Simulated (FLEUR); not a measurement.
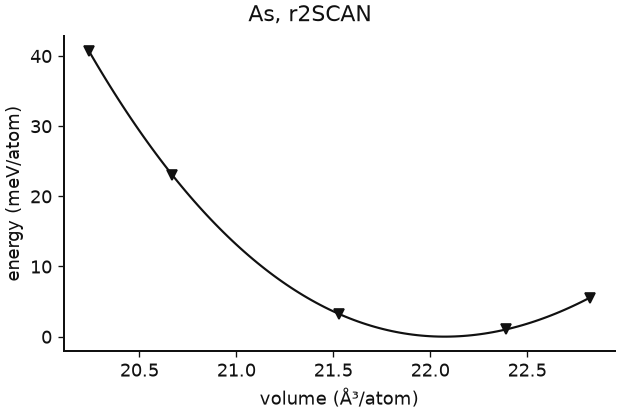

Figure. Energy against volume for As, space group R-3m (No. 166).

A third-order Birch–Murnaghan fit gives V0 = 22.07 Å³/atom, B0 = 74 GPa and B′ = 4.0. The energy is 40.73 meV/atom at volume 20.24 Å³/atom and 5.54 meV/atom at 22.82 Å³/atom; the lowest computed point is at volume 22.39 Å³/atom (1.04 meV/atom), and no other minimum shows.

Method: all-electron LAPW DFT, no spin polarisation; energies at scaled volumes of the given cell, shape and fractions fixed, counted from the fit's minimum, third-order Birch-Murnaghan fit (FLEUR MaX-R8.1 (later development tree)). Level: r2SCAN.

- k mesh: 9×9×9
- occupations: Fermi–Dirac
- smearing width: 0.05 eV
- potentials: all electron
- program settings: basis FLAPW, kmax 4.6 1/bohr

Cell as given: a = 4.131 Å, b = 4.131 Å, c = 4.131 Å, α = 54.17°, β = 54.17°, γ = 54.17°; 2 atoms.

Keep in mind: the atomic fractions, and in a volume scan the shape, are frozen while scaling, which makes layered, chain and framework solids too stiff.
